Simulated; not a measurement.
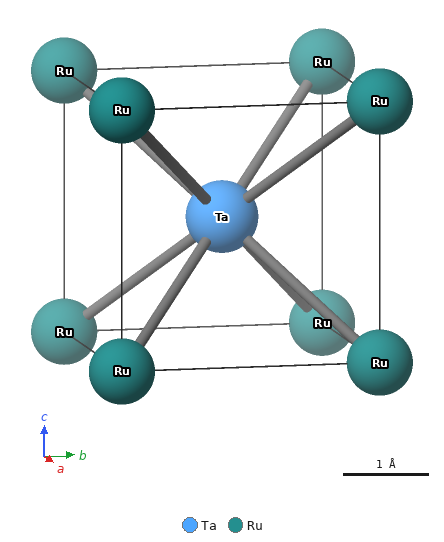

The structure as given in the input (ball-and-stick view of the cell of the calculation, seen slightly off an axis).

Run report: TaRu, phonon calculation (part 1 of 2)

The run: phonon calculation of TaRu (2 atoms in the cell). Method and program: DFT PBEsol, scalar-relativistic, plane waves, PAW, no spin polarisation.

The structure derives from an entry of the Crystallography Open Database. Some settings of this run were made unusual or wrong on purpose.

**Input**
```yaml
crystal:
  lattice:
    - [3.142032921, 0.0, 0.0]
    - [0.0, 3.142032921, 0.0]
    - [0.0, 0.0, 3.142032921]
  atoms:
    - { symbol: Ta, position: [0.5, 0.5, 0.5] }
    - { symbol: Ru, position: [0.0, 0.0, 0.0] }
basis:
  ecutwfc: 420
kpoints:
  mp_grid: { grid: [14, 14, 14] }
hamiltonian:
  xc: pbesol
scf:
  occupations: { method: fermi_dirac, width: 0.15 }
  max_iter: 80
output:
  eigenvalues: true
phonons:
  method: fd
  amplitude: 0.3
  supercell: [1, 1, 1]
  dielectric: false
```

Launch command:
```bash
dft run input.yaml --threads 1 --pin off --max-ram 3072MiB --backend cpu --events-out ev --progress --plain --runs-dir out
```

**The program's output**
```
band count auto-derived: 21 (N_el = 29.0; filled up to band 15; 19 by the electrons, moments and atoms)
Engine: dft, x86_64-unknown-linux-gnu
Pseudopotentials: kind: paw
Pseudopotential: Ta, paw, valence charge 13, recommended cutoff 420 eV (normal), Ta.paw
Pseudopotential: Ru, paw, valence charge 16, recommended cutoff 420 eV (normal), Ru.paw
Functional definition: PBEsol
  exchange = pbesol_x
  correlation = pbesol_c
Crystal: 2 atoms, lattice volume = 31.019 Å³
Basis set: ecut = 420 eV, 619 PW (Γ), exchange–correlation on 48×48×48 points (8 copies of the dense FFT grid, shifted against one another)
Bands: 21, of which v1, the nominal top of the filled ones, is band 15 counted from 1 (14 counted from 0)
Symmetry: 48 space group operations
k-points: 120 of 2744
Non-local potential: Ta, projectors of the file, l = 0: 3, l = 1: 2, l = 2: 2, l = 3: 1
Non-local potential: Ru, projectors of the file, l = 0: 3, l = 1: 2, l = 2: 2, l = 3: 1
PAW form: soft (Blöchl's): semilocal exchange-correlation on the pseudo side does not see the compensation charge
PAW frozen core: Ta, regenerated for the run's functional, and the local potential with it (the file was generated under x = pbe(κ = 0.804, μ = 0.2195149727645171), c = pbe(β = 0.06672455060314922))
PAW frozen core: Ru, regenerated for the run's functional, and the local potential with it (the file was generated under x = pbe(κ = 0.804, μ = 0.2195149727645171), c = pbe(β = 0.06672455060314922))
PAW one-centre angular grid: Ta, 590 points (default); XC on 64 Gauss nodes
PAW one-centre angular grid: Ru, 590 points (default); XC on 64 Gauss nodes
Initial density: superposition of atomic densities (neutral atoms: chi_scale 0, normalization atom), corrected by the library's trained network
Initial wavefunctions: pseudopotential atomic-orbital guess
Functional: x = pbesol(κ = 0.804, μ = 0.12345679012345678), c = pbesol(β = 0.046)
SCF iter   1: F=—  HF=-15623.627554 eV  |F-HF|=—  |Δ(HF+E_count)|=         —  Δρ=1.35e-2  dr2=8.45e-2  ethr=1.77e-3  ⟨swp⟩=5.0  Hψ=11656  notcnv=0  defer=1
preconditioner: auto → none  [metal: Δε(μ)=0.007 eV  Ē_g=7.670 eV  σ=0.150 eV  W_gap=0.01  n_scr=6 (ndim 8)  ℏωp=24.0 eV  f_vac=0.000  D(μ)=2.52/eV (n_scr^D=26)  sad-step TF]
SCF iter   2: F=—  HF=-15623.621997 eV  |F-HF|=—  |Δ(HF+E_count)|=   5.56e-3  Δρ=8.55e-3  dr2=3.88e-2  ethr=2.91e-4  ⟨swp⟩=1.0  Hψ=3480  notcnv=0  defer=1
SCF iter   3: F=—  HF=-15623.617894 eV  |F-HF|=—  |Δ(HF+E_count)|=   4.10e-3  Δρ=1.78e-3  dr2=1.26e-3  ethr=1.34e-4  ⟨swp⟩=1.0  Hψ=2519  notcnv=0  defer=1
SCF iter   4: F=—  HF=-15623.617679 eV  |F-HF|=—  |Δ(HF+E_count)|=   2.14e-4  Δρ=2.60e-4  dr2=8.54e-6  ethr=4.34e-6  ⟨swp⟩=2.0  Hψ=2713  notcnv=0  defer=1
SCF iter   5: F=—  HF=-15623.617675 eV  |F-HF|=—  |Δ(HF+E_count)|=   4.25e-6  Δρ=3.45e-5  dr2=5.98e-7  ethr=2.95e-8  ⟨swp⟩=2.1  Hψ=4230  notcnv=0  defer=1
SCF iter   6: F=—  HF=-15623.617674 eV  |F-HF|=—  |Δ(HF+E_count)|=   1.37e-6  Δρ=3.96e-6  dr2=1.81e-9  ethr=2.06e-9  ⟨swp⟩=1.9  Hψ=2744  notcnv=0  defer=1
SCF iter   7: F=-15623.617674 eV  HF=-15623.617674 eV  |F-HF|=1.42e-10  |Δ(HF+E_count)|=  2.27e-10  Δρ=5.39e-7  dr2=1.61e-10  ethr=3.45e-12  ⟨swp⟩=4.3  Hψ=8768  notcnv=0
the search or the solves at the SCF's close seem to have found levels that the self-consistency loop had missed (the run counts 1). By its estimate they hold under 1e-12 electrons; where the run keeps them, the occupations were computed again with them
SCF 1 converged in 7 iterations: F = -15623.617674 eV  dr2 = 1.61e-10
  greatest PAW one-centre occupation: 1.000 electrons in one spin orbital (limit 2), on the Ta atom at site 0 (counted from 0), in its partial waves of l = 0
Symmetry: 8 space group operations
k-points: 288 of 2744 (time reversal used)
Initial density: handed on by an earlier stage of this run
Initial wavefunctions: those handed on with the density
iter 1 solved again at ethr=2.12e-3 eV; its pass at ethr=3.10e-3 eV (dr2=6.15e-1 eV) is discarded
SCF iter   1: F=—  HF=-15623.485137 eV  |F-HF|=—  |Δ(HF+E_count)|=         —  Δρ=5.39e-2  dr2=6.09e-1  ethr=2.12e-3  ⟨swp⟩=1.0  Hψ=40914  notcnv=0
preconditioner: auto → none  [metal: Δε(μ)=0.014 eV  Ē_g=7.721 eV  σ=0.150 eV  W_gap=0.02  n_scr=6 (ndim 8)  ℏωp=24.0 eV  f_vac=0.000  D(μ)=2.21/eV (n_scr^D=26)]
SCF iter   2: F=—  HF=-15623.370404 eV  |F-HF|=—  |Δ(HF+E_count)|=   1.15e-1  Δρ=2.28e-2  dr2=8.34e-2  ethr=2.10e-3  ⟨swp⟩=2.8  Hψ=10002  notcnv=0
SCF iter   3: F=—  HF=-15623.361805 eV  |F-HF|=—  |Δ(HF+E_count)|=   8.60e-3  Δρ=4.64e-3  dr2=3.67e-3  ethr=2.88e-4  ⟨swp⟩=1.0  Hψ=6096  notcnv=0  defer=1
SCF iter   4: F=—  HF=-15623.361510 eV  |F-HF|=—  |Δ(HF+E_count)|=   2.95e-4  Δρ=1.12e-3  dr2=3.31e-4  ethr=1.27e-5  ⟨swp⟩=2.0  Hψ=8020  notcnv=0  defer=1
SCF iter   5: F=—  HF=-15623.361450 eV  |F-HF|=—  |Δ(HF+E_count)|=   5.93e-5  Δρ=3.14e-4  dr2=1.17e-5  ethr=1.14e-6  ⟨swp⟩=2.0  Hψ=8002  notcnv=0  defer=1
SCF iter   6: F=—  HF=-15623.361447 eV  |F-HF|=—  |Δ(HF+E_count)|=   3.85e-6  Δρ=3.42e-5  dr2=2.78e-7  ethr=4.02e-8  ⟨swp⟩=2.1  Hψ=7666  notcnv=0  defer=1
SCF iter   7: F=—  HF=-15623.361446 eV  |F-HF|=—  |Δ(HF+E_count)|=   9.55e-7  Δρ=8.81e-6  dr2=9.42e-9  ethr=9.59e-10  ⟨swp⟩=2.2  Hψ=9313  notcnv=0  defer=1
SCF iter   8: F=—  HF=-15623.361446 eV  |F-HF|=—  |Δ(HF+E_count)|=   1.06e-9  Δρ=2.03e-6  dr2=7.67e-10  ethr=3.25e-11  ⟨swp⟩=2.4  Hψ=9305  notcnv=0  defer=1
SCF iter   9: F=-15623.361446 eV  HF=-15623.361446 eV  |F-HF|=4.73e-11  |Δ(HF+E_count)|=  8.00e-11  Δρ=4.15e-7  dr2=5.83e-11  ethr=1.00e-12  ⟨swp⟩=4.2  Hψ=20437  notcnv=0
SCF 2 converged in 9 iterations: F = -15623.361446 eV  dr2 = 5.83e-11
iter 1 solved again at ethr=9.50e-4 eV; its pass at ethr=3.10e-3 eV (dr2=2.75e-1 eV) is discarded
SCF iter   1: F=—  HF=-15623.445934 eV  |F-HF|=—  |Δ(HF+E_count)|=         —  Δρ=2.83e-2  dr2=2.76e-1  ethr=9.50e-4  ⟨swp⟩=1.0  Hψ=39224  notcnv=0  defer=1
preconditioner: auto → none  [metal: Δε(μ)=0.002 eV  Ē_g=7.775 eV  σ=0.150 eV  W_gap=0.00  n_scr=6 (ndim 8)  ℏωp=24.0 eV  f_vac=0.000  D(μ)=2.30/eV (n_scr^D=26)]
SCF iter   2: F=—  HF=-15623.362610 eV  |F-HF|=—  |Δ(HF+E_count)|=   8.33e-2  Δρ=1.07e-2  dr2=1.33e-2  ethr=9.50e-4  ⟨swp⟩=2.0  Hψ=9766  notcnv=0  defer=1
SCF iter   3: F=—  HF=-15623.361267 eV  |F-HF|=—  |Δ(HF+E_count)|=   1.34e-3  Δρ=5.03e-3  dr2=2.48e-3  ethr=4.59e-5  ⟨swp⟩=2.2  Hψ=9561  notcnv=0  defer=1
SCF iter   4: F=—  HF=-15623.361464 eV  |F-HF|=—  |Δ(HF+E_count)|=   1.98e-4  Δρ=2.16e-3  dr2=5.00e-4  ethr=8.54e-6  ⟨swp⟩=1.0  Hψ=6046  notcnv=0  defer=1
SCF iter   5: F=—  HF=-15623.361450 eV  |F-HF|=—  |Δ(HF+E_count)|=   1.43e-5  Δρ=4.48e-4  dr2=2.04e-5  ethr=1.72e-6  ⟨swp⟩=1.0  Hψ=6046  notcnv=0  defer=1
SCF iter   6: F=—  HF=-15623.361447 eV  |F-HF|=—  |Δ(HF+E_count)|=   3.40e-6  Δρ=5.03e-5  dr2=3.51e-7  ethr=7.03e-8  ⟨swp⟩=1.8  Hψ=9432  notcnv=0  defer=1
SCF iter   7: F=—  HF=-15623.361446 eV  |F-HF|=—  |Δ(HF+E_count)|=   1.21e-6  Δρ=5.06e-6  dr2=5.83e-9  ethr=1.21e-9  ⟨swp⟩=1.5  Hψ=7299  notcnv=0  defer=1
SCF iter   8: F=—  HF=-15623.361446 eV  |F-HF|=—  |Δ(HF+E_count)|=   1.02e-9  Δρ=9.12e-7  dr2=1.55e-10  ethr=2.01e-11  ⟨swp⟩=2.0  Hψ=9058  notcnv=0  defer=1
SCF iter   9: F=-15623.361446 eV  HF=-15623.361446 eV  |F-HF|=2.00e-11  |Δ(HF+E_count)|=  2.55e-11  Δρ=2.36e-7  dr2=1.69e-11  ethr=1.00e-12  ⟨swp⟩=4.0  Hψ=20175  notcnv=0
SCF 3 converged in 9 iterations: F = -15623.361446 eV  dr2 = 1.69e-11
the harmonic batch is solved at displacements of 0.01875 Å and a dr2 threshold of 1.0e-9 eV too, to whose constants those of the typed 0.3 Å and 1.0e-9 eV are held (scf.occupations.method, Limitations)
SCF iter   1: F=—  HF=-15623.627554 eV  |F-HF|=—  |Δ(HF+E_count)|=         —  Δρ=1.35e-2  dr2=8.45e-2  ethr=1.77e-3  ⟨swp⟩=5.0  Hψ=11656  notcnv=0  defer=1
SCF iter   2: F=—  HF=-15623.621997 eV  |F-HF|=—  |Δ(HF+E_count)|=   5.56e-3  Δρ=8.55e-3  dr2=3.88e-2  ethr=2.91e-4  ⟨swp⟩=1.0  Hψ=3480  notcnv=0  defer=1
SCF iter   3: F=—  HF=-15623.617894 eV  |F-HF|=—  |Δ(HF+E_count)|=   4.10e-3  Δρ=1.78e-3  dr2=1.26e-3  ethr=1.34e-4  ⟨swp⟩=1.0  Hψ=2519  notcnv=0  defer=1
SCF iter   4: F=—  HF=-15623.617679 eV  |F-HF|=—  |Δ(HF+E_count)|=   2.14e-4  Δρ=2.60e-4  dr2=8.54e-6  ethr=4.34e-6  ⟨swp⟩=2.0  Hψ=2713  notcnv=0  defer=1
SCF iter   5: F=—  HF=-15623.617675 eV  |F-HF|=—  |Δ(HF+E_count)|=   4.25e-6  Δρ=3.45e-5  dr2=5.98e-7  ethr=2.95e-8  ⟨swp⟩=2.1  Hψ=4230  notcnv=0  defer=1
SCF iter   6: F=—  HF=-15623.617674 eV  |F-HF|=—  |Δ(HF+E_count)|=   1.37e-6  Δρ=3.96e-6  dr2=1.81e-9  ethr=2.06e-9  ⟨swp⟩=1.9  Hψ=2744  notcnv=0  defer=1
SCF iter   7: F=-15623.617674 eV  HF=-15623.617674 eV  |F-HF|=1.42e-10  |Δ(HF+E_count)|=  2.27e-10  Δρ=5.39e-7  dr2=1.61e-10  ethr=3.45e-12  ⟨swp⟩=4.3  Hψ=8768  notcnv=0
the search or the solves at the SCF's close seem to have found levels that the self-consistency loop had missed (the run counts 1). By its estimate they hold under 1e-12 electrons; where the run keeps them, the occupations were computed again with them
SCF 4 converged in 7 iterations: F = -15623.617674 eV  dr2 = 1.61e-10
Initial wavefunctions: pseudopotential atomic-orbital guess (no wavefunctions were taken with the density)
iter 1 solved again at ethr=5.05e-6 eV; its pass at ethr=3.10e-3 eV (dr2=1.46e-3 eV) is discarded
SCF iter   1: F=—  HF=-15623.617244 eV  |F-HF|=—  |Δ(HF+E_count)|=         —  Δρ=3.38e-3  dr2=1.47e-3  ethr=5.05e-6  ⟨swp⟩=2.0  Hψ=37154  notcnv=0
preconditioner: auto → none  [metal: Δε(μ)=0.010 eV  Ē_g=7.687 eV  σ=0.150 eV  W_gap=0.02  n_scr=6 (ndim 8)  ℏωp=24.0 eV  f_vac=0.000  D(μ)=2.52/eV (n_scr^D=26)]
SCF iter   2: F=—  HF=-15623.616823 eV  |F-HF|=—  |Δ(HF+E_count)|=   4.21e-4  Δρ=1.57e-3  dr2=2.00e-4  ethr=5.05e-6  ⟨swp⟩=2.3  Hψ=8460  notcnv=0
SCF iter   3: F=—  HF=-15623.616791 eV  |F-HF|=—  |Δ(HF+E_count)|=   3.18e-5  Δρ=3.65e-4  dr2=1.32e-5  ethr=6.88e-7  ⟨swp⟩=1.7  Hψ=7400  notcnv=0
SCF iter   4: F=—  HF=-15623.616785 eV  |F-HF|=—  |Δ(HF+E_count)|=   6.03e-6  Δρ=7.35e-5  dr2=9.99e-7  ethr=4.55e-8  ⟨swp⟩=2.1  Hψ=8631  notcnv=0
SCF iter   5: F=—  HF=-15623.616784 eV  |F-HF|=—  |Δ(HF+E_count)|=   7.97e-7  Δρ=1.49e-5  dr2=1.50e-8  ethr=3.44e-9  ⟨swp⟩=2.0  Hψ=8530  notcnv=0
SCF iter   6: F=—  HF=-15623.616784 eV  |F-HF|=—  |Δ(HF+E_count)|=  9.64e-10  Δρ=1.03e-6  dr2=1.29e-10  ethr=5.16e-11  ⟨swp⟩=2.4  Hψ=10280  notcnv=0
SCF iter   7: F=-15623.616784 eV  HF=-15623.616784 eV  |F-HF|=5.46e-12  |Δ(HF+E_count)|=  3.64e-11  Δρ=1.39e-7  dr2=1.67e-12  ethr=1.00e-12  ⟨swp⟩=4.0  Hψ=20309  notcnv=0
SCF 5 converged in 7 iterations: F = -15623.616784 eV  dr2 = 1.67e-12
iter 1 solved again at ethr=4.08e-6 eV; its pass at ethr=3.10e-3 eV (dr2=1.18e-3 eV) is discarded
```

Run time: the run behind this needed 47 s of wall time on one thread of Intel Xeon 6975P-C (Granite Rapids), with a peak memory of 0.54 GiB. The host was shared, and the program was a development build.
